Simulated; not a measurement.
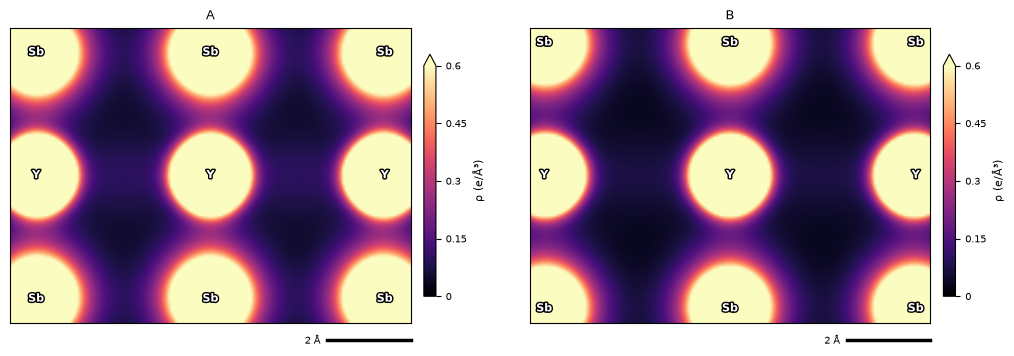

YSb. The valence charge density (pseudo) of two cells that differ in size and shape, on the (011̄) plane of each (indices in the axes of the calculation cell), at one length scale and on one colour scale; one has 25.4 and the other 31.1 Å³ an atom.

Theory: DFT PBEsol, scalar-relativistic, plane waves, PAW.

Core electrons are frozen (PAW), and the valence fields are smoothed inside the atomic spheres.

### Which is the denser cell? Describe the effect of the change.

Panel A is the smaller cell, by 18 % in volume. From the larger cell to the smaller, Y–Sb goes from 3.17 to 2.94 Å, and the density at its midpoint from 0.2 to 0.27 e/Å³, the ELF there from 0.45 to 0.40; the pressure goes from −4.6 to 10 GPa.

Cost: of two timed runs behind this (PBEsol single point; inputs of 2 atoms), the shorter took 6.2 s of wall time and the longer 17 s, on one thread of Arm Neoverse V1. The hosts were shared, so the times are rough. The program was a development build.
